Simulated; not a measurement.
## A series of single points on Sr

System: Sr (P6₃/mmc, 2 atoms in the cell).
Method: DFT PBEsol, scalar-relativistic, plane waves, PAW, no spin polarisation.

The 5 runs differ only in the geometry, by a strain of the cell at fixed fractional positions. Against run 3, the strain is εzz = η. The structure derives from an entry of the Crystallography Open Database.

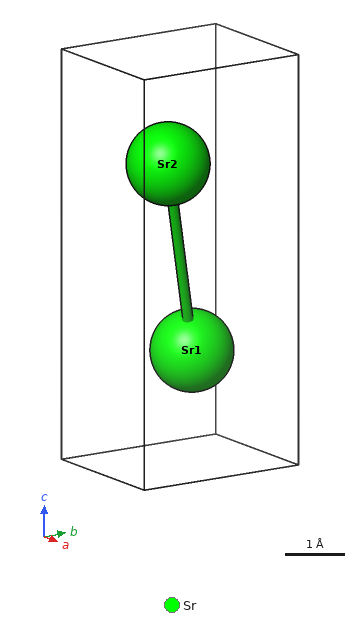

Figure 1. The structure of run 3 (ball-and-stick view of the cell of the calculation, seen slightly off an axis; atoms are numbered from 1 in the order of the input). An atom can appear more than once, as a periodic image.

### Input of run 3
```yaml
crystal:
  lattice:
    - [4.0945002096, 0.0, 0.0]
    - [-2.0472501048, 3.5459411973, 0.0]
    - [0.0, 0.0, 7.05]
  atoms:
    - { symbol: Sr, position: [0.3333333333, 0.6666666667, 0.25] }
    - { symbol: Sr, position: [0.6666666667, 0.3333333333, 0.75] }
basis:
  ecutwfc: 420
kpoints:
  mp_grid: { grid: [12, 12, 8] }
hamiltonian:
  xc: pbesol
scf:
  occupations: { method: gaussian, width: 0.15 }
output:
  forces: true
  stress: true
  eigenvalues: true
```

Command:
```bash
dft run input.yaml --threads 1 --pin off --max-ram 2560MiB --backend cpu --events-out ev --progress --plain --runs-dir out
```

Lattice vectors (Å) and fractional positions of run 3:
```
   4.094500    0.000000    0.000000
  -2.047250    3.545941    0.000000
   0.000000    0.000000    7.050000
Sr  0.333333  0.666667  0.250000
Sr  0.666667  0.333333  0.750000
```

Run 4 differs from it as follows:
```diff
-    - [0.0, 0.0, 7.05]
+    - [0.0, 0.0, 7.22625]
```

### Results, with one run withheld

| run | strain parameter η (%) | free energy per atom, from the lowest run given (meV) | pressure (GPa) |
| --- | --- | --- | --- |
| 1 | −5.0000 | 5.14 | 0.99 |
| 2 | −2.5000 | 0.00 | 0.62 |
| 3 | 0.0000 | 1.21 | 0.30 |
| 4 | 2.5000 | ? | ? |
| 5 | 5.0000 | 19.93 | −0.22 |

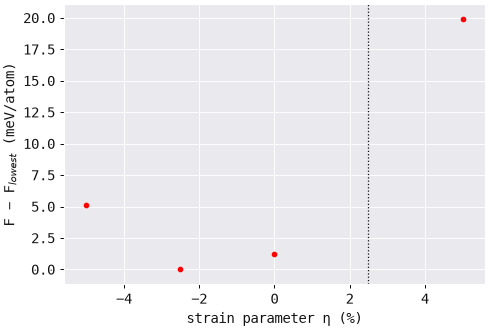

Figure 2. Free energy per atom of the runs given; the dotted line marks run 4.

What should run 4 give?

A quadratic polynomial in the coordinate, fitted to the 4 runs given, misses them by at most 0.20 meV per atom. With x = η + 0.6250, it reads F = 0.30828 + 0.9165 x + 0.458 x² (meV per atom). At run 4 it gives 7.64 meV per atom, and the run itself gives 8.04. The fit has its minimum at η = −1.6255 %.

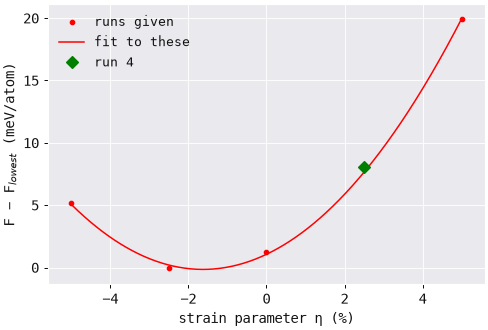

Figure 3. The fit and the withheld run.

### Output, shortened to warnings, some set-up lines, iterations and results (run 4)
```
Basis set: ecut = 420 eV, 2029 PW (Γ), exchange–correlation on 60×60×100 points (8 copies of the dense FFT grid, shifted against one another)
Symmetry: 24 space group operations
k-points: 95 of 1152
Initial density: superposition of atomic densities (neutral atoms: chi_scale 0, normalization atom), corrected by the library's trained network
[...]
SCF iter   1: F=—  HF=-6984.404405 eV  |F-HF|=—  |Δ(HF+E_count)|=         —  Δρ=2.08e-3  dr2=7.95e-3  ethr=1.77e-3  ⟨swp⟩=8.4  Hψ=9569  notcnv=0
SCF iter   2: F=—  HF=-6984.404488 eV  |F-HF|=—  |Δ(HF+E_count)|=   8.24e-5  Δρ=1.29e-3  dr2=3.91e-3  ethr=3.97e-5  ⟨swp⟩=2.2  Hψ=2707  notcnv=0
SCF iter   3: F=—  HF=-6984.403705 eV  |F-HF|=—  |Δ(HF+E_count)|=   7.83e-4  Δρ=2.38e-4  dr2=1.12e-4  ethr=1.96e-5  ⟨swp⟩=1.3  Hψ=1367  notcnv=0
SCF iter   4: F=—  HF=-6984.403684 eV  |F-HF|=—  |Δ(HF+E_count)|=   2.14e-5  Δρ=5.70e-5  dr2=2.43e-6  ethr=5.58e-7  ⟨swp⟩=2.3  Hψ=1716  notcnv=0
SCF iter   5: F=—  HF=-6984.403695 eV  |F-HF|=—  |Δ(HF+E_count)|=   1.14e-5  Δρ=1.19e-5  dr2=2.00e-7  ethr=1.22e-8  ⟨swp⟩=2.6  Hψ=2340  notcnv=0
SCF iter   6: F=-6984.403695 eV  HF=-6984.403695 eV  |F-HF|=1.46e-9  |Δ(HF+E_count)|=   3.72e-8  Δρ=2.86e-6  dr2=8.32e-9  ethr=5.00e-10  ⟨swp⟩=7.1  Hψ=7455  notcnv=0
SCF 1 converged in 6 iterations: F = -6984.403695 eV  dr2 = 8.32e-9
SCF converged after 6 iterations
Free energy (F): -6984.403695 eV
Harris-Foulkes:  -6984.403695 eV  (|F-HF|=1.46e-9)
Internal energy: -6984.375265 eV  (E = F + TS)
E sigma→0 (E₀):  -6984.389480 eV
Entropy (-TS):   -0.028430 eV (-14.215 meV/atom)
Fermi energy:    5.291902 eV
--- Per-component energies (eV) ---
  E_band       = -265.548949
  E_kinetic    = 483.483392
  E_local      = -1520.241190  (includes V_loc(G=0)·N_el)
  E_nonlocal   = 408.687113
  E_hartree    = 381.723584
  E_xc         = -339.151295
  E_vxc        = -317.476738  (∫ρ·V_xc dr)
  E_paw        = -5289.164567  (= ΣΔE_a)
  E_vpaw       = -83.450511  (= ΣTr[D̂ρ^β])
  E_aug_tail   = -0.000003  (compensation charges beyond the density's cutoff)
  E_ewald      = -1109.980995
  E_core_change = 0.268695  (= ΣΔE_core)
  E_smearing   = -0.028430  (= −TS)
  E_closure    = -0.000000  (closes the sum)
  Σ components = -6984.403695   (vs F -6984.403695, Δ=0.00e0)
--- Forces (eV/Å), atoms counted from 1 ---
  atom   1  Sr    -0.00000000     0.00000000     0.00000000
  atom   2  Sr    -0.00000000    -0.00000000     0.00000000
  max |Σ_I F_I| component: 2.78e-17 eV/Å
--- Stress (GPa, compression-positive) ---
        0.621605      -0.000000       0.000000
        0.000000       0.621605       0.000000
        0.000000       0.000000      -1.183799
  P = ⅓ Tr σ = 0.0198 GPa (0.198 kbar)
```

Run times: 5 timed runs behind this (PBEsol single point; inputs of 2 atoms) needed 5.8 to 6.3 s of wall time each (median 5.9 s), on one thread of Arm Neoverse V1. The hosts were shared, and the program was a development build.
